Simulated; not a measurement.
Geometry relaxation, with input and output: HfS₂ (part 2 of 2)

Continued. System: HfS₂ (P-3m1, 3 atoms in the cell). Method: DFT PBE+D3(BJ), scalar-relativistic, plane waves, PAW, no spin polarisation; cutoff 420 eV, 12×12×6 k-mesh, Gaussian smearing of 0.02 eV. The structure derives from a Materials Project entry.

Geometry of the input (Å; fractional positions):
```
3.6397  0.0000  0.0000
-1.8198  3.1520  0.0000
0.0000  0.0000  6.0556
Hf 0.0000  0.0000  0.0000
S  0.6667  0.3333  0.7640
S  0.3333  0.6667  0.2360
```

### The program's output, continued
```
relax step   7: F+E_penalty+E_count = -17531.16484849 eV  Δ(F+E_penalty+E_count) = -2.766e-5 eV  max|allowed force component| = 4.639e-4 eV/Å  Δτ_max = 0.0006 Å  P = -0.010 GPa  Ω = 64.976 Å³  energy of the carried Pulay correction = +6.475e-4 eV  (8 SCF iters, accepted)
Basis set: ecut = 420 eV, 1243 PW (Γ), exchange–correlation on 50×50×80 points (8 copies of the dense FFT grid, shifted against one another)
Initial wavefunctions: pseudopotential atomic-orbital guess (no wavefunctions were taken with the density)
iter 1 solved again at ethr=2.84e-7 eV; its pass at ethr=3.10e-3 eV (dr2=1.08e-4 eV) is discarded
SCF iter   1: F=—  HF=-17531.164186 eV  |F-HF|=—  |Δ(HF+E_count)|=         —  Δρ=5.49e-5  dr2=2.44e-7  ethr=2.84e-7  ⟨swp⟩=3.0  Hψ=16051  notcnv=0
preconditioner: auto → Resta (q_TF=auto, 2.495 Å⁻¹)  ε∞=5.6  [insulator: Δε(μ)=0.853 eV  Ē_g=11.754 eV  σ=0.020 eV  W_gap=1.00  n_scr=22 (ndim 8)  ℏωp=25.2 eV  f_vac=0.045  D(μ)=0.00/eV (n_scr^D=0)  ε∞_Penn≈5.6]
SCF iter   2: F=—  HF=-17531.164284 eV  |F-HF|=—  |Δ(HF+E_count)|=   9.81e-5  Δρ=4.17e-5  dr2=6.24e-7  ethr=6.42e-10  ⟨swp⟩=3.1  Hψ=5187  notcnv=0
SCF iter   3: F=—  HF=-17531.164284 eV  |F-HF|=—  |Δ(HF+E_count)|=   6.15e-8  Δρ=2.13e-5  dr2=8.72e-8  ethr=6.42e-10  ⟨swp⟩=2.0  Hψ=4153  notcnv=0
SCF iter   4: F=—  HF=-17531.164284 eV  |F-HF|=—  |Δ(HF+E_count)|=   6.27e-8  Δρ=5.43e-6  dr2=6.54e-9  ethr=2.30e-10  ⟨swp⟩=2.2  Hψ=3806  notcnv=0
SCF iter   5: F=—  HF=-17531.164284 eV  |F-HF|=—  |Δ(HF+E_count)|=   4.65e-9  Δρ=8.32e-7  dr2=1.11e-10  ethr=1.72e-11  ⟨swp⟩=2.0  Hψ=4146  notcnv=0
SCF iter   6: F=-17531.164284 eV  HF=-17531.164284 eV  |F-HF|=7.28e-12  |Δ(HF+E_count)|=  2.95e-10  Δρ=2.28e-7  dr2=1.10e-11  ethr=1.00e-12  ⟨swp⟩=6.0  Hψ=11349  notcnv=0
SCF 8 converged in 6 iterations: F = -17531.164284 eV  dr2 = 1.10e-11
relax step   8: F+E_penalty+E_count = -17531.16428373 eV  Δ(F+E_penalty+E_count) = +5.648e-4 eV  max|allowed force component| = 6.665e-4 eV/Å  Δτ_max = 0.0000 Å  P = -0.013 GPa  Ω = 64.976 Å³  stress off target by 1.56e-2 GPa  SCF on the basis re-selected at this cell (its energy is not comparable with the rows above)  (6 SCF iters)
```

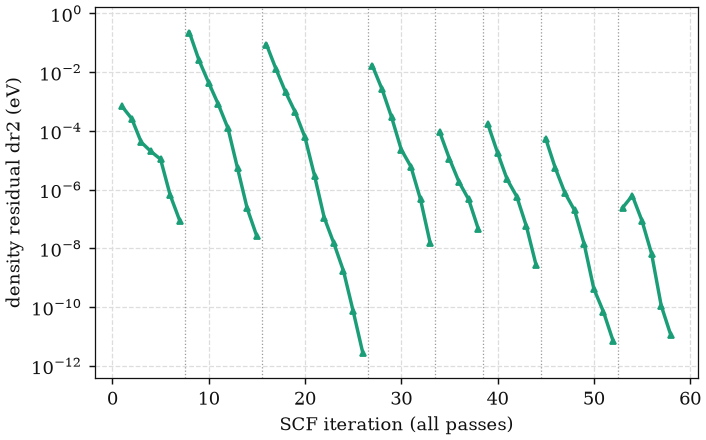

Figure 1. Convergence of the self-consistent field: density residual dr2 against the SCF iteration. The dotted lines part the SCF passes of the relaxation: geometry steps, rejected trials and re-solves on a re-selected basis. The 8 passes take 5 to 11 iterations each, 58 in all.

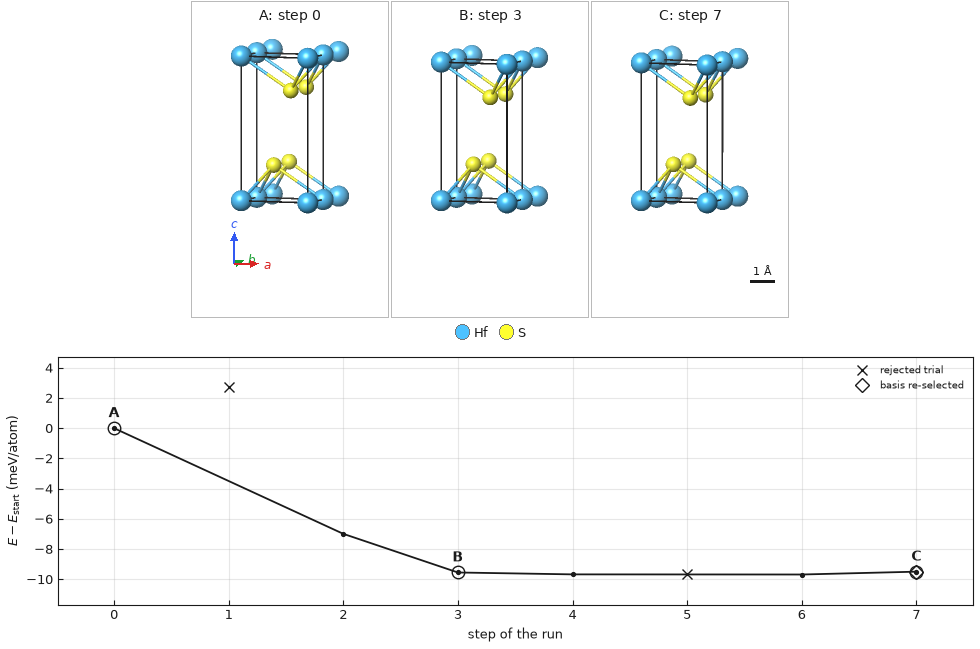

Figure 2. Frames of the relaxation (ball-and-stick view of the cell of the calculation, repeated 1 × 2 × 1, seen at an oblique angle) above the curves, on which the letters mark them (the first geometry is step 0 here and step 1 in the log).

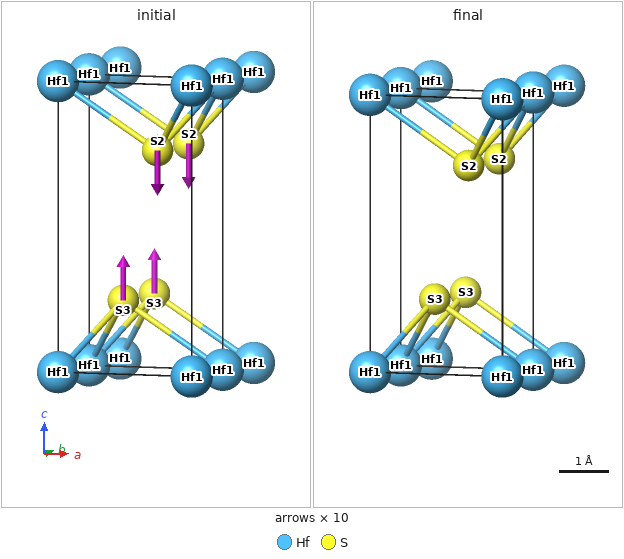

Figure 3. Before (left) and after (right) the relaxation, at one scale (ball-and-stick view of the cell of the calculation, repeated 1 × 2 × 1, seen at an oblique angle). The pink arrows give the displacements (without the part carried along by the change of the cell), magnified 10 times. The largest moves relative to the cell, 0.094 Å, are those of S2 and S3. Hf stays in place. Cell: a = b 3.640 → 3.606 Å (−0.9 %), c 6.056 → 5.770 Å (−4.7 %). Volume −6.5 %. The space group stays P-3m1 (No. 164). Over 6 geometry steps the energy falls by 9.7 meV per atom. Largest force component: 0.23 eV/Å at the start, 0.00067 eV/Å at the end. The pressure goes from −0.52 to −0.01 GPa. The line search rejected the trial steps at points 1, 5 (counted from 0) and went back. A last SCF at the same geometry on a re-selected plane-wave basis shifts the energy by +0.2 meV per atom. (Atoms are counted from 1 in the order of the input.)

```
basis re-selected at this cell: Δ(F+E_penalty+E_count) = +5.648e-4 eV, ΔP = -0.003 GPa vs the last step (what re-selecting the basis moved, of the pressure what is left beyond the Pulay correction that the steps carried, after the strain that the cell walked since its last selection, with what the two solves' SCF thresholds leave and, on support functions, any second-order correction that the steps lacked; it is no measure of the basis error at this ecutwfc). The dense FFT grid was sized anew with the basis: this SCF ran on 25×25×40 points, the steps before it on 25×25×45, so part of this shift can come from that change (see relax.cell in the input reference). This SCF's stress stands 1.56e-2 GPa from its target on what of the cell is left free (relax.cell.stress_tol is 5.00e-2 GPa) and its largest allowed force component is 6.67e-4 eV/Å (relax.f_tol is 5.00e-3 eV/Å): within both
SCF converged after 6 iterations
Free energy (F): -17531.164284 eV
Harris-Foulkes:  -17531.164284 eV  (|F-HF|=7.28e-12)
Internal energy: -17531.164284 eV  (E = F + TS)
E sigma→0 (E₀):  -17531.164284 eV
Fermi energy:    10.082309 eV
--- Per-component energies (eV) ---
  E_band       = -190.705650
  E_kinetic    = 635.143141
  E_local      = -8015.996434  (includes V_loc(G=0)·N_el)
  E_nonlocal   = -1186.764907
  E_hartree    = 3701.609427
  E_xc         = -494.421424
  E_vxc        = -441.239302  (∫ρ·V_xc dr)
  E_paw        = -8127.522940  (= ΣΔE_a)
  E_vpaw       = 1414.932840  (= ΣTr[D̂ρ^β])
  E_aug_tail   = 0.000002  (compensation charges beyond the density's cutoff)
  E_ewald      = -4042.189007
  E_disp       = -1.022141  (pairwise vdW)
  E_smearing   = -0.000000  (= −TS)
  E_closure    = 0.000000  (closes the sum)
  Σ components = -17531.164284   (vs F -17531.164284, Δ=0.00e0)
--- Forces (eV/Å), atoms counted from 1 ---
  atom   1  Hf    -0.00000000    -0.00000000     0.00000000
  atom   2  S     -0.00000000    -0.00000000    -0.00066653
  atom   3  S     -0.00000000     0.00000000     0.00066653
  max |Σ_I F_I| component: 1.85e-17 eV/Å
--- Stress (GPa, compression-positive) ---
       -0.011953       0.000000       0.000000
        0.000000      -0.011953      -0.000000
        0.000000      -0.000000      -0.015637
  P = ⅓ Tr σ = -0.0132 GPa (-0.132 kbar)
--- Band table (eV; the first three rows and the last of 100) ---
  k-point 0: bands = ["-52.4569", "-21.1483", "-21.0331", "-21.0331", "-3.6915", "-2.5881", "-2.4146", "-2.3956", "-2.3956", "-2.3856", "-2.3856", "-2.3747", "-1.6893", "4.5812", "6.7517", "6.7517", "9.4814", "9.4814", "9.6560", "11.5101", "11.5101", "12.0623", "14.8176"]
  k-point 1: bands = ["-52.4569", "-21.1484", "-21.0331", "-21.0331", "-3.6309", "-2.6064", "-2.4146", "-2.3956", "-2.3956", "-2.3856", "-2.3856", "-2.3747", "-1.7859", "4.8240", "6.7650", "6.7650", "9.1525", "9.4357", "9.4357", "11.4962", "11.4962", "12.2007", "14.9426"]
  k-point 2: bands = ["-52.4569", "-21.1486", "-21.0331", "-21.0331", "-3.4815", "-2.6699", "-2.4146", "-2.3956", "-2.3956", "-2.3856", "-2.3856", "-2.3747", "-1.9745", "5.4370", "6.7926", "6.7926", "8.1744", "9.3463", "9.3463", "11.4680", "11.4680", "12.3348", "15.2131"]
  k-point 99: bands = ["-52.4488", "-21.1771", "-21.1771", "-21.1018", "-2.5090", "-2.5090", "-2.4023", "-2.4017", "-2.3939", "-2.3939", "-2.3790", "-1.9192", "-1.9192", "5.7197", "5.7197", "5.8087", "7.1915", "7.6947", "7.6947", "12.3650", "12.8106", "12.8106", "15.8852"]
--- Relaxed structure (7 steps of the walk, 5 accepted, 1 SCFs on fresh bases) ---
  F+E_penalty+E_count = -17531.16428373 eV   max|allowed force component| = 6.665e-4 eV/Å   (the final SCF, on the basis selected at the relaxed cell)
  cell:  # Å, volume = 64.9762 Å³
    - [3.6058628400758113, 6.8206517372678695e-34, -1.518815745378014e-17]
    - [-1.8029314200379056, 3.122768822067957, 7.594078726890068e-18]
    - [-2.5269594038732352e-17, -4.775613610332169e-33, 5.770387707527944]
  atoms:
    - { symbol: Hf, position: [1.857020378515984e-35, -2.545876297110764e-36, 3.8195702646854905e-19] }
    - { symbol: S, position: [0.6666666666666666, 0.3333333333333333, 0.7476059845907134] }
    - { symbol: S, position: [0.3333333333333333, 0.6666666666666666, 0.2523940154092865] }
```

### Trajectory as extended XYZ (Å, eV, eV/Å), 8 frames, from step=1 to step=8
```
3
Lattice="3.6397 0.0000 0.0000 -1.8198 3.1520 0.0000 0.0000 0.0000 6.0556" Properties=species:S:1:pos:R:3:forces:R:3 step=1 energy=-17531.13580 pressure_GPa=-0.52
Hf    0.0000    0.0000    0.0000    0.0000   0.0000   0.0000
S     1.8198    1.0507    4.6262    0.0000   0.0000  -0.2303
S     0.0000    2.1014    1.4294    0.0000   0.0000   0.2303
3
Lattice="3.5474 0.0000 0.0000 -1.7737 3.0721 0.0000 0.0000 0.0000 5.8394" Properties=species:S:1:pos:R:3:forces:R:3 step=2 energy=-17531.12753 pressure_GPa=-0.53 accepted=F
Hf    0.0000    0.0000    0.0000    0.0000   0.0000   0.0000
S     1.7737    1.0240    4.3181    0.0000   0.0000   0.4978
S     0.0000    2.0481    1.5212    0.0000   0.0000  -0.4978
3
Lattice="3.6125 0.0000 0.0000 -1.8063 3.1286 0.0000 0.0000 0.0000 5.9482" Properties=species:S:1:pos:R:3:forces:R:3 step=3 energy=-17531.15677 pressure_GPa=-0.49
Hf    0.0000    0.0000    0.0000    0.0000   0.0000   0.0000
S     1.8063    1.0429    4.4928    0.0000   0.0000  -0.0389
S     0.0000    2.0857    1.4554    0.0000   0.0000   0.0389
3
Lattice="3.6006 0.0000 0.0000 -1.8003 3.1182 0.0000 0.0000 0.0000 5.8001" Properties=species:S:1:pos:R:3:forces:R:3 step=4 energy=-17531.16445 pressure_GPa=-0.04
Hf    0.0000    0.0000    0.0000    0.0000   0.0000   0.0000
S     1.8003    1.0394    4.3386    0.0000   0.0000   0.0224
S     0.0000    2.0788    1.4615    0.0000   0.0000  -0.0224
3
Lattice="3.6071 0.0000 0.0000 -1.8035 3.1238 0.0000 0.0000 0.0000 5.7727" Properties=species:S:1:pos:R:3:forces:R:3 step=5 energy=-17531.16482 pressure_GPa=-0.08
Hf    0.0000    0.0000    0.0000    0.0000   0.0000   0.0000
S     1.8035    1.0413    4.3163    0.0000   0.0000   0.0053
S     0.0000    2.0825    1.4564    0.0000   0.0000  -0.0053
3
Lattice="3.6041 0.0000 0.0000 -1.8021 3.1213 0.0000 0.0000 0.0000 5.7687" Properties=species:S:1:pos:R:3:forces:R:3 step=6 energy=-17531.16480 pressure_GPa=0.16 accepted=F
Hf    0.0000    0.0000    0.0000    0.0000   0.0000   0.0000
S     1.8021    1.0404    4.3135    0.0000   0.0000  -0.0243
S     0.0000    2.0809    1.4553    0.0000   0.0000   0.0243
3
Lattice="3.6059 0.0000 0.0000 -1.8029 3.1228 0.0000 0.0000 0.0000 5.7704" Properties=species:S:1:pos:R:3:forces:R:3 step=7 energy=-17531.16485 pressure_GPa=-0.01
Hf    0.0000    0.0000    0.0000    0.0000   0.0000   0.0000
S     1.8029    1.0409    4.3140    0.0000   0.0000  -0.0005
S     0.0000    2.0818    1.4564    0.0000   0.0000   0.0005
3
Lattice="3.6059 0.0000 0.0000 -1.8029 3.1228 0.0000 0.0000 0.0000 5.7704" Properties=species:S:1:pos:R:3:forces:R:3 step=8 energy=-17531.16428 pressure_GPa=-0.01
Hf    0.0000    0.0000    0.0000    0.0000   0.0000   0.0000
S     1.8029    1.0409    4.3140    0.0000   0.0000  -0.0007
S     0.0000    2.0818    1.4564    0.0000   0.0000   0.0007
```

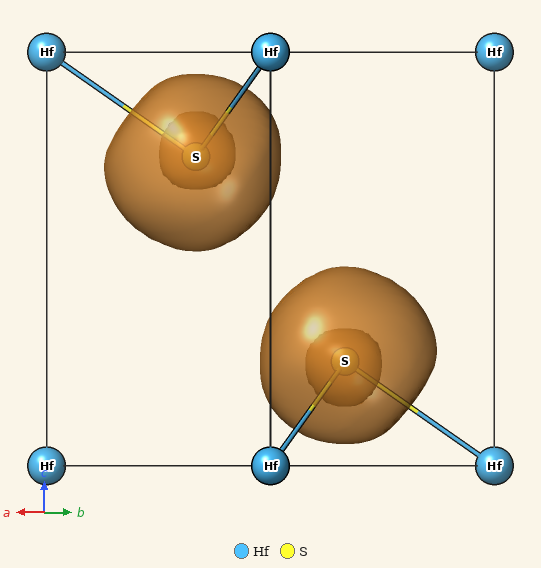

Figure 4. Isosurface of the ELF at 0.7 (orange), seen along [110]. Core shells and regions of very low density are left out. Sticks mark near contacts. The outline is the cell set on symmetry axes. Profiles from the grid: Hf–S (2.54 Å): the ELF is about 0.40 at the midpoint. The plotted fields are those of the smooth pseudo-waves, so they aren't physical inside the PAW spheres.

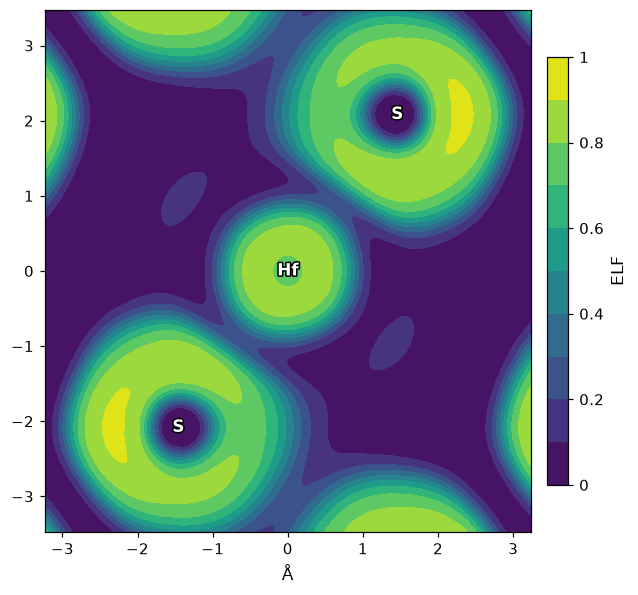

Figure 5. ELF on the (110) plane of the conventional cell. Atoms in the plane: Hf and S. Hf–S (2.54 Å): the ELF is about 0.40 at the midpoint. The strong features right at Hf lie inside the PAW spheres (semicore, d or f shells) and say nothing about bonding.

### Results in brief

| quantity | value |
| --- | --- |
| outcome | converged |
| space group (tolerance 0.01 Å) | P-3m1 (164) |
| electrons treated | 38 |
| free energy | −17531.1643 eV |
| Fermi energy | 10.082 eV |
| gap on the k-point mesh | 0.85 eV |
| pressure | −0.01 GPa |
| final volume | 64.98 Å³ |
| largest force (length of the vector) at the end | 0.001 eV/Å |
| final cell | a = 3.606 Å, b = 3.606 Å, c = 5.770 Å, α = 90.00°, β = 90.00°, γ = 120.00° |
| wall time | 68 s (CPU time 3.6 min) |
| peak memory | 0.52 GiB |

### Notes

Spin–orbit coupling is left out, which matters for Hf.
